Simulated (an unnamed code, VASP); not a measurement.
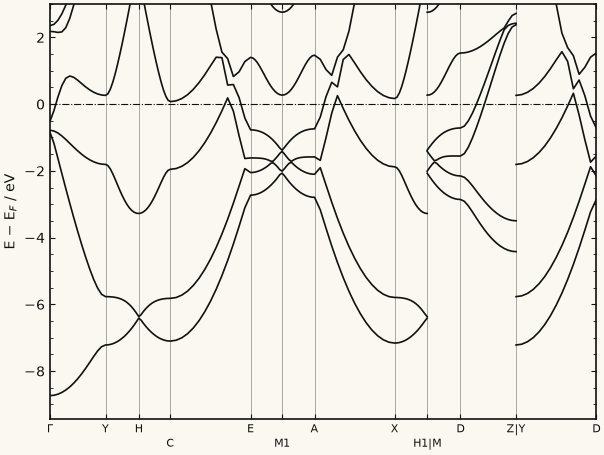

Band structure. Energies are counted from the Fermi level.

> Which system does the plot belong to?
A. Al, space group P2/m, 2 atoms in the cell (a = 4.55 Å, b = 4.51 Å, c = 2.75 Å, α = 90.00°, β = 90.00°, γ = 119.14°); PBE
B. Br, space group Cmce, 4 atoms in the primitive cell (a = 4.09 Å, b = 4.09 Å, c = 8.70 Å, α = 90.00°, β = 90.00°, γ = 69.26°); PBE+SOC
C. rocksalt CaSe, space group Fm-3m (No. 225), 2 atoms in the primitive cell (cubic a = 5.877 Å); LDA

A. A metal: bands cross the Fermi level along this path. At A the nearest levels lie 0.74 eV below and 1.47 eV above the Fermi level.

Level of theory: PBE, unnamed-code PAW, no spin polarisation, no spin-orbit coupling, 6×6×8 k mesh, 420 eV cutoff, Fermi-Dirac smearing of 0.05 eV; code unnamed.

The k mesh is thin for a metal, so its Fermi level is uncertain. The cell is under a strain of +2 % (shear). The cell was built by a generator and needn't be a form met in nature. Bands are joined in order of energy, so crossings between the computed points show as kinks or gaps. In reduced coordinates of the cell that was run, Y is (0.5, 0, 0), H is (0.667, −0.339, 0), C is (0.5, −0.5, 0), E is (0.5, −0.5, 0.5), M1 is (0.333, −0.661, 0.5), A is (0, −0.5, 0.5), X is (0, −0.5, 0), H1 is (0.333, −0.661, 0), M is (0.667, −0.339, 0.5), D is (0.5, 0, 0.5) and Z is (0, 0, 0.5).

Wall times: PBE band structure in the unnamed code (2 atoms), 2.6 s on 2 threads of Arm Neoverse V1; PBE band structure with spin-orbit coupling in the unnamed code (4 atoms), 46 s on 2 threads of Intel Xeon 6975P-C (Granite Rapids). The hosts were shared, and the unnamed code was a development build.
